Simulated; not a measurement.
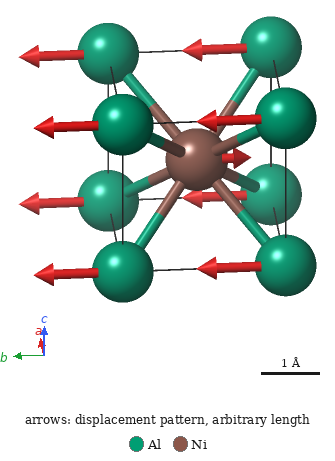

The lowest optical mode of solid AlNi, space group Pm-3m (No. 221), at the zone centre. Displacements are drawn as red arrows; their common scale and sign are arbitrary. Style: ball-and-stick. Shown: the cell of the calculation, from a free direction.

These are results of DFT LDA, scalar-relativistic, plane waves, PAW, not measurements. (plane-wave cutoff 420 eV; k-point mesh 16 × 16 × 16; occupations fermi dirac; smearing width 0.15 eV; no spin polarisation)

The frequencies depend somewhat on the k-mesh and the smearing.

Is the structure stable against all modes at this point?

Answer. Yes: this softest mode has a real frequency, and so have all others here. That speaks for this wave vector alone: the rest of the zone isn't judged here. This is the T₁u mode (triply degenerate; one member of the set is drawn) at 307 cm⁻¹, the only optical level, infrared-active by symmetry. The Al sublattice moves against the Ni sublattice, along b; the kinetic energy is shared as Al 69 %, Ni 31 %. In this calculation the crystal has no gap, so free carriers would screen its infrared response.

Limits of the set-up: an element that often carries a moment was run without spin polarisation.

Time and hardware: the LDA phonon run behind this took 26 min on 2 threads of Intel Xeon Platinum 8259CL (Skylake/Cascade Lake), with a peak memory of 3.7 GiB. The command was `dft run input.yaml --threads 2 --pin off --max-ram 6144MiB --backend cpu --events-out ev --progress --plain --runs-dir out`. The host was shared with other jobs. The program was a development build.
